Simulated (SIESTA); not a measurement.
**AlP: 7 runs along one coordinate**

System: AlP (F-43m, 2 atoms in the cell).
Method: Kohn-Sham DFT of a periodic cell, PBEsol, PseudoDojo 0.4 standard, converted to PSML, no spin polarisation (SIESTA 5.4.2).

The 7 runs differ only in the geometry, by an even scaling of the cell at fixed fractional positions. The structure derives from an entry of the Crystallography Open Database.

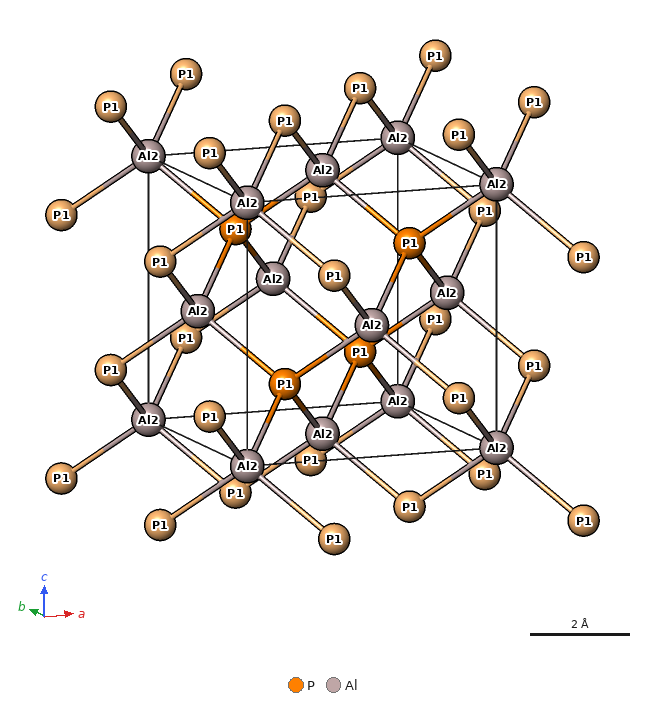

Figure 1. The structure of run 4 (ball-and-stick view of the cell 4 times as large as that of the calculation, set on its symmetry axes, seen slightly off an axis; neighbours outside the cell are drawn fainter; atoms are numbered from 1 in the order of the input). An atom can appear more than once, as a periodic image.

## Input of run 4
```
SystemName                      AlP
SystemLabel                     AlP
NumberOfSpecies                 2
NumberOfAtoms                   2
%block ChemicalSpeciesLabel
  1  15 P
  2  13 Al
%endblock ChemicalSpeciesLabel

LatticeConstant                 1.0 Ang
%block LatticeVectors
     0.0000000000     2.7255000000     2.7255000000
     2.7255000000     0.0000000000     2.7255000000
     2.7255000000     2.7255000000     0.0000000000
%endblock LatticeVectors
AtomicCoordinatesFormat         Fractional
%block AtomicCoordinatesAndAtomicSpecies
     0.7500000000     0.7500000000     0.7500000000  1  P
     0.0000000000     0.0000000000     0.0000000000  2  Al
%endblock AtomicCoordinatesAndAtomicSpecies

%block kgrid.MonkhorstPack
    8   0   0  0.0
    0   8   0  0.0
    0   0   8  0.0
%endblock kgrid.MonkhorstPack
XC.Functional                   GGA
XC.Authors                      PBEsol
PAO.BasisSize                   DZP
PAO.EnergyShift                 0.003 Ry
Mesh.Cutoff                     500 Ry
OccupationFunction              FD
ElectronicTemperature           0.05 eV
MaxSCFIterations                120
SCF.MustConverge                false
SCF.Mixer.Method                Pulay
SCF.Mixer.Weight                0.25
SCF.Mixer.History               8
SCF.DM.Tolerance                5.0e-05
SCF.H.Tolerance                 1.0e-03 eV
WriteForces                     true
Charge.Mulliken                 end
Charge.Hirshfeld                end
Charge.Voronoi                  end
SaveRho                         true
SaveElectrostaticPotential      true
```

Command:
```bash
siesta < AlP.fdf > AlP.out 2>&1
```

Run 5 has the same physical settings and fractional positions; its lattice vectors (Å) are:
```
   0.000000    2.743550    2.743550
   2.743550    0.000000    2.743550
   2.743550    2.743550    0.000000
```

## Results, with one run withheld

| run | volume per atom (Å³) | free energy per atom, from the lowest run given (meV) | pressure (GPa) | gap on the mesh (eV) |
| --- | --- | --- | --- | --- |
| 1 | 19.031 | 38.75 | 8.45 | 1.30 |
| 2 | 19.436 | 20.48 | 6.07 | 1.34 |
| 3 | 19.841 | 7.95 | 3.89 | 1.38 |
| 4 | 20.246 | 0.67 | 1.91 | 1.42 |
| 5 | 20.651 | ? | ? | ? |
| 6 | 21.056 | 0.00 | −1.52 | 1.49 |
| 7 | 21.461 | 5.77 | −3.00 | 1.52 |

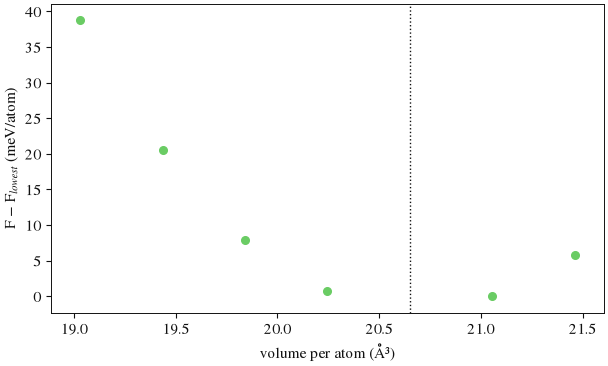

Figure 2. Free energy per atom of the runs given; the dotted line marks run 5.

What should run 5 give?

A cubic polynomial in V^(−2/3) (the Birch–Murnaghan form), fitted to the 6 runs given, misses them by at most 0.01 meV per atom. With x = V^(−2/3) − 0.13505 Å⁻², it reads F = 1.9641 + 3299.4 x + 7.1333e+05 x² − 5.7366e+05 x³ (meV per atom). At run 5 it gives −1.84 meV per atom, and the run itself gives −1.83. The slope of the fit gives a pressure −dF/dV of 0.11 GPa there, and the run prints 0.11 GPa. The fit has its minimum at 20.677 Å³ per atom, where V d²F/dV² gives 87.1 GPa: the bulk modulus at this level, since symmetry fixes the shape and the positions. The gap on the mesh goes, without turning, from 1.30 eV in run 1 to 1.52 eV in run 7; run 5 has 1.46 eV. These are gaps of this functional on this mesh, which can miss the band edges; they aren't the measured gap.

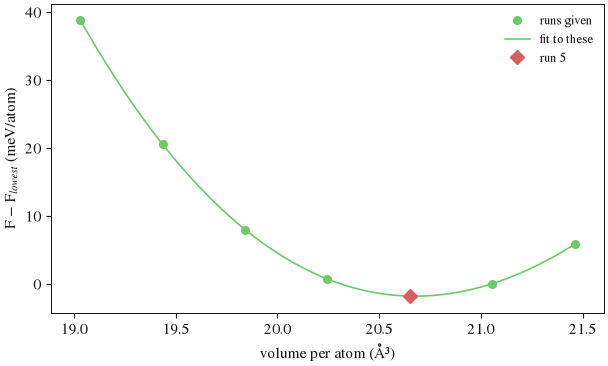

Figure 3. The fit and the withheld run.

## Some lines of the output (run 5)
```
[...]
outcell: Cell volume (Ang**3)        :     41.3018
stepf: Fermi-Dirac step function
siesta: Etot    =      -252.187545
siesta: FreeEng =      -252.187545
        iscf     Eharris(eV)        E_KS(eV)     FreeEng(eV)     dDmax    Ef(eV) dHmax(eV)
siesta: E_KS(eV) =             -252.3832
siesta: E_KS - E_eggbox =      -252.3832
siesta: Etot    =      -252.383226
siesta: FreeEng =      -252.383226
siesta:         Fermi =      -5.404957
siesta: Cell volume =         41.301776 Ang**3
    Orbital volume contribution        =           2.609144 eV
```

Notes: Points of doubt noted for this run: mulliken charges of long orbitals. With a small basis of atomic orbitals these values can differ much from converged plane-wave results.

Cost: 7 timed runs behind this (PBEsol single point; inputs of 2 atoms) needed 49 to 70 s of wall time each (median 53 s), on one thread of AMD EPYC 7R43 (Zen 3). Launch command of the longest: `siesta AlP.fdf > AlP.out 2>&1`. The hosts were shared with other jobs.
